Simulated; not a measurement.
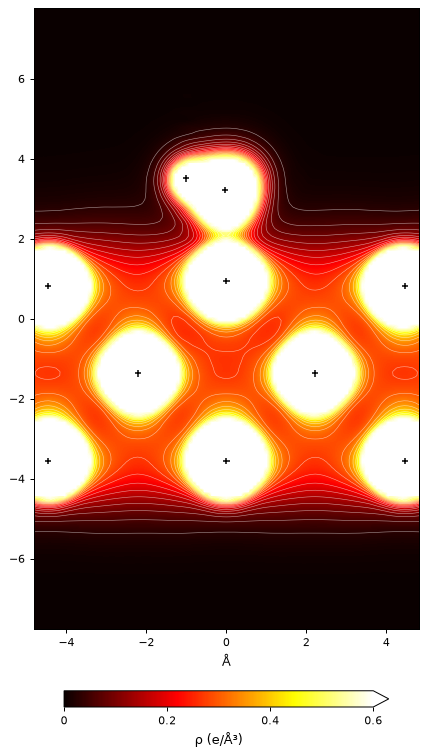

The valence charge density (pseudo) on a plane through atoms (crosses mark nuclei in the plane).

Theory: DFT PBE+D3(BJ), scalar-relativistic, plane waves, PAW.

Candidates:
A. InSe, a = 11.89 Å, b = 4.14 Å, c = 4.50 Å, α = 90.00°, β = 110.79°, γ = 90.00°. Space group C2/m.
B. WN2, a = 3.01 Å, b = 3.01 Å, c = 14.23 Å, α = 90.00°, β = 90.00°, γ = 120.00°. Space group R-3m.
C. H3W12N (slab), a = 5.47 Å, b = 5.47 Å, c = 23.94 Å, α = 90.00°, β = 90.00°, γ = 109.47°. 

Question: Which candidate gave the map?

Answer: Candidate C: H3W12N on the (110) plane of the calculation cell, a cut from vacuum to vacuum, which holds W, N and H. N–H (1.02 Å): the density is about 2.9 e/Å³ at the midpoint. W–N (2.28 Å): ρ is about 0.51 e/Å³ halfway.

Run times: 3 timed runs behind this (inputs of 3 to 16 atoms) took 11 s to 5.2 min of wall time each, on 1 to 4 threads of various Intel Xeon processors. The hosts were shared, and the program was a development build.
